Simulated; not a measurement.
Structure data:

```
C O
1.0
     2.49881    0.00000    0.00000
    -1.24941    2.16404    0.00000
     0.00000    0.00000   26.91387
C O
9 1
Direct
  0.33333 0.66667 0.24416
  0.66667 0.33333 0.26358
  0.66667 0.33333 0.32146
  0.33333 0.66667 0.34088
  0.33333 0.66667 0.44531
  0.66667 0.33333 0.44587
  0.66667 0.33333 0.59309
  0.33333 0.66667 0.59310
  0.00000 0.00000 0.71373
  0.00000 0.00000 0.75584
```

Q: Characterise the structure given above.

A: This is C9O. Cell content 9 C, 1 O; Z = 1. The neighbours of O is one C at 1.13 Å. The coordination, counted out to bonding distance, is C 1 to 4 (mean 3.0).

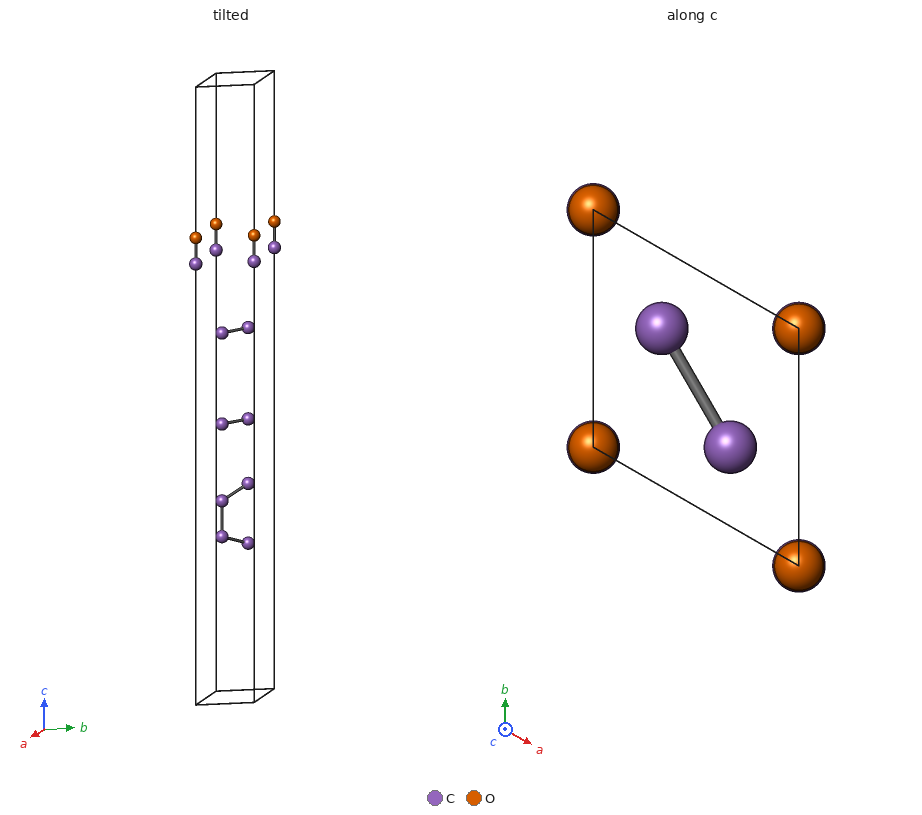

Ball-and-stick representation of a periodic structure, projected slightly off an axis and along the c axis. Atoms at the boundary of the simulation cell (the box) are drawn once for each face, edge or corner they touch. Colours: carbon purple, oxygen orange.

It derives from an entry, possibly a prediction, of the Crystallography Open Database, from which, or from its relaxed cell, a slab was cut and an adsorbate added. The atoms were relaxed in a fixed cell with DFT PBEsol, scalar-relativistic, plane waves, PAW, but for four held in place.

Some atoms or directions were held in place while the rest relaxed, and force components of up to 5.9 eV/Å remain.

Timing: the PBEsol relaxation behind this (10 atoms in its input) took 62 s (wall time) on 2 threads of Intel Xeon 6975P-C (Granite Rapids), with a peak memory of 0.45 GiB. The command was `dft run input.yaml --threads 2 --pin off --max-ram 5120MiB --backend cpu --events-out ev --progress --plain --runs-dir out`. The host was shared with other jobs. The program was a development build.
